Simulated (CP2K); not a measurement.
K$_{2}$Se

```
CELL_PARAMETERS angstrom
-2.71388 -4.70057 0.00000
2.71388 -4.70057 0.00000
0.00000 -3.13371 4.43174
ATOMIC_POSITIONS crystal
Se 0.99858 0.00021 0.00735
K 0.74395 0.75142 0.75524
K 0.24840 0.24767 0.24278
```

Space group P1; changed on purpose from its base cell (atoms moved at random by about 0.05 A).

All numbers below come from Kohn-Sham DFT of a periodic cell, PBE, GTH-PBE with UZH-TZVP basis (CP2K).

Core electrons are replaced by pseudopotentials, and the valence fields are smoothed inside the atomic spheres.

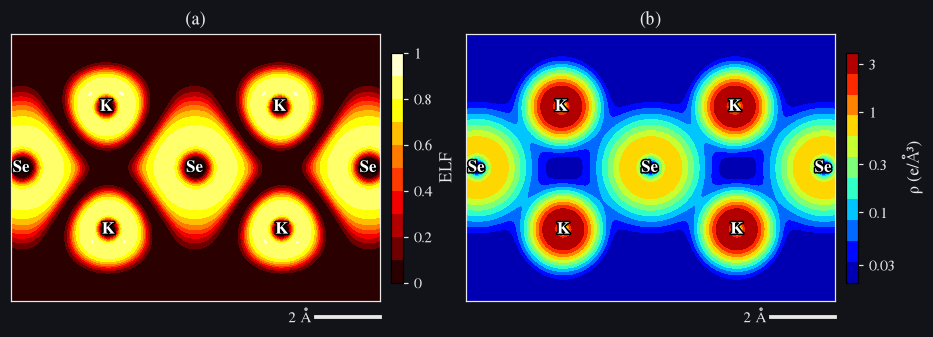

Figure 1. (a) electron localisation function; (b) valence charge density (pseudo) on the (11̄0) plane of the conventional cell.

What do the fields say about this system?

Answer. The plane passes through Se and K nuclei. K–Se (3.25 Å): ρ is about 0.11 e/Å³ halfway, with its minimum of 0.1 e/Å³ about 1.5 Å from K; the ELF is about 0.20 at the midpoint and 0.05 at its lowest between the atoms; an ionic contact with no shared pair. K–Se (3.31 Å): the density is about 0.1 e/Å³ at the midpoint, with its minimum of 0.09 e/Å³ about 1.5 Å from K; the ELF is about 0.20 at the midpoint and 0.05 at its lowest between the atoms; a largely ionic contact. K–Se (3.35 Å): ρ is about 0.1 e/Å³ halfway, with its minimum of 0.08 e/Å³ about 1.5 Å from K; the ELF is about 0.20 at the midpoint and 0.05 at its lowest between the atoms: a largely ionic contact. K–Se (3.39 Å): the density is about 0.09 e/Å³ at the midpoint, with its minimum of 0.08 e/Å³ about 1.5 Å from K; the ELF is about 0.20 at the midpoint and 0.05 at its lowest between the atoms; a closed-shell, largely ionic contact. Between the atoms the lowest density in this plane is 0.003 e/Å³. The features right at K lie inside the core regions, where the map follows smoothed inner orbitals and isn't to be read closely.

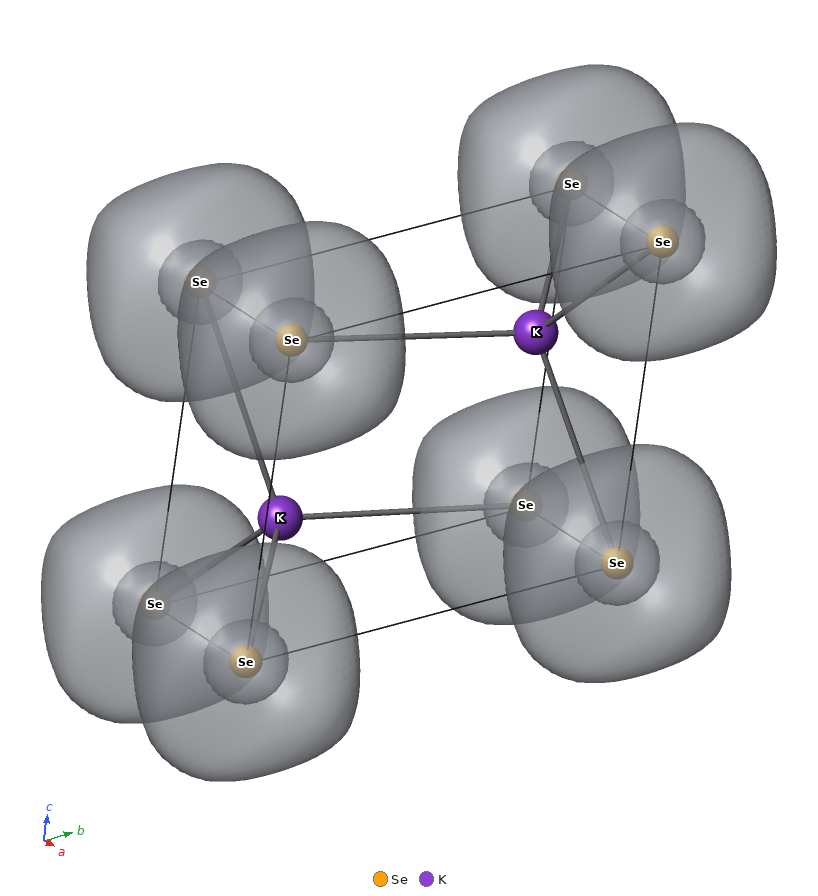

Figure 2. Isosurface of the electron localisation function at 0.65 (grey), seen slightly off an axis. Only the valence region is drawn (cores and ρ < 0.01 e/Å³ removed). Sticks mark near contacts.

Where are the electrons localised?

Answer. The surface consists of one region wrapped around Se (its valence shell), counted in one cell of 3 atoms. Regions shared between cells count once. Along the contacts the grid gives the following. K–Se (3.30 Å): the ELF is about 0.20 at the midpoint and 0.05 at its lowest between the atoms; a closed-shell, largely ionic contact.

Does the calculation make it a metal, or give it a gap?

Answer. It is gapped, with a Kohn–Sham gap of 2.1 eV on the k-point mesh, an upper bound to the gap of this method.

The PBE single point behind this (3 atoms in its input) needed 66 s of wall time on one thread of Arm Neoverse V1. The command was `OMP_NUM_THREADS=1 cp2k.psmp -i k2se_scf.inp -o k2se_scf.out`. The host was shared, so the time is rough.
